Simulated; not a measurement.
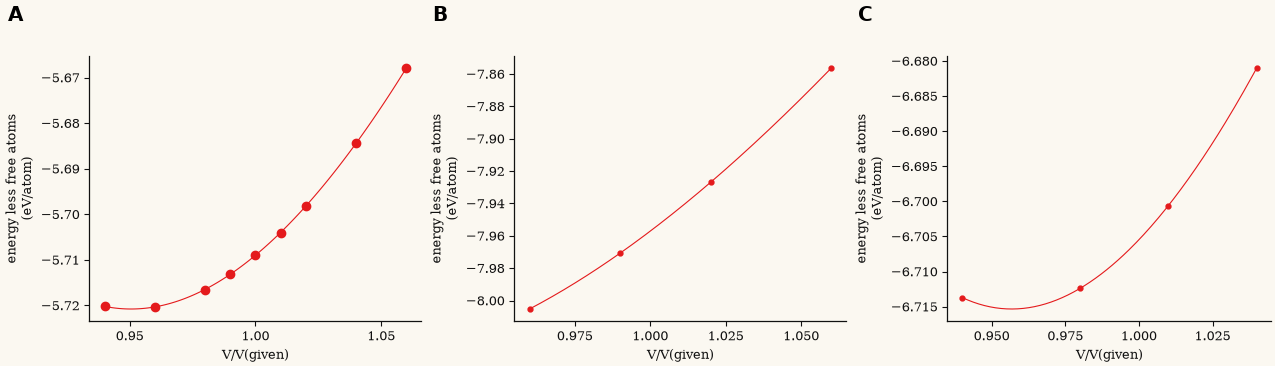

Each panel shows the energy less free atoms against V/V(given) for one of these solids: MgB₂, P6/mmm (No. 191), 9.7 Å³/atom; SrO, Fm-3m (No. 225), 17.0 Å³/atom; Zr, Im-3m (No. 229), 23.7 Å³/atom.

Calculation: periodic Kohn-Sham DFT of a crystal at fixed atoms, scaled to the stated factor times the given cell; pressure positive in compression, energy less spherical unpolarised free atoms. Level: LDA.

**Match the panels to the solids.**

A is MgB₂ (energy less free atoms from −5.7203 eV/atom to −5.6679 eV/atom, V0 9.2 Å³/atom, B0 164 GPa); B is Zr (energy less free atoms from −8.0052 eV/atom to −7.8563 eV/atom); C is SrO (energy less free atoms from −6.7137 eV/atom to −6.6810 eV/atom).

For MgB₂, limits of the calculation: shape and atomic fractions are frozen while scaling, which makes layered, chain and framework solids too stiff.

For Zr, limits of the calculation: the volumes run don't bracket the minimum of the energy, so any equilibrium value is extrapolated.

Run times: 17 timed runs behind this needed 7.4 to 14 s of wall time each (median 9.6 s), on one thread of Arm Neoverse V2 or Intel Xeon Platinum 8488C (Sapphire Rapids). The hosts were shared, so the times are rough. The program was a development build.
